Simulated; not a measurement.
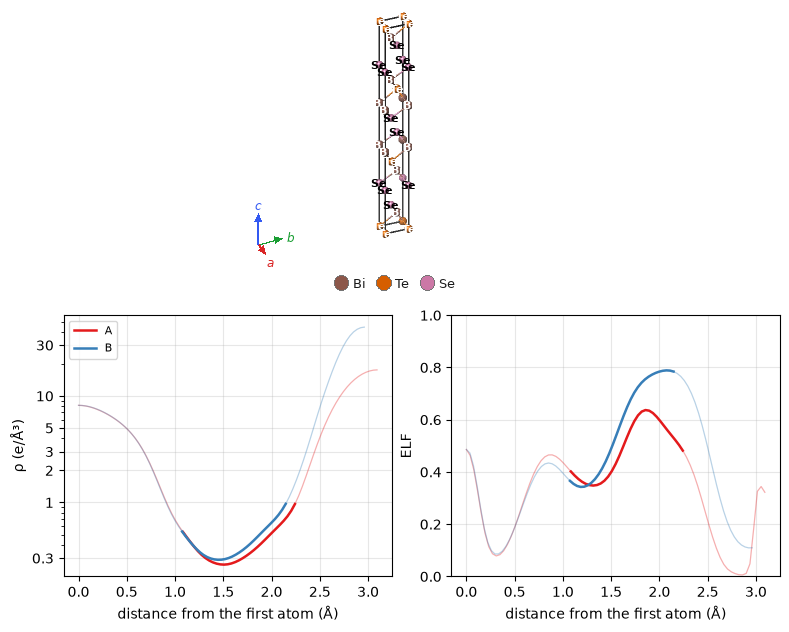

Figure. Bi$_{2}$TeSe$_{2}$. Valence electron density and electron localisation function along straight lines between neighbouring atoms. Thin, pale parts lie inside the atomic spheres. The structure is drawn too.

Space group R-3m; changed on purpose from its base cell (strain +0.015 along x and y, +0.000 along z, atoms carried along); not relaxed (largest force 2.0 eV/Å).

Method: DFT r2SCAN, scalar-relativistic, plane waves, PAW.

Core electrons are frozen (PAW), and the valence fields are smoothed inside the atomic spheres.

> Which curve belongs to which contact (Bi–Se and Bi–Te)? The first atom named is at distance zero.

Curve A: Bi–Te (3.09 Å): ρ at the midpoint is about 0.26 e/Å³; the ELF peaks at about 0.65 in the valence shell of Te, 1.2 Å from its nucleus, and drops to about 0.35 between the two atoms. Curve B: Bi–Se (2.96 Å): the density is about 0.29 e/Å³ at the midpoint; the ELF is about 0.45 at the midpoint and 0.35 at its lowest between the atoms.

The r2SCAN single point behind this (5 atoms in its input) took 45 s on one thread of Arm Neoverse V1, with a peak memory of 0.86 GiB. The command was `dft run input.yaml --threads 1 --pin off --max-ram 2560MiB --backend cpu --events-out ev --progress --plain --runs-dir out`. The host was shared, and the program was a development build.
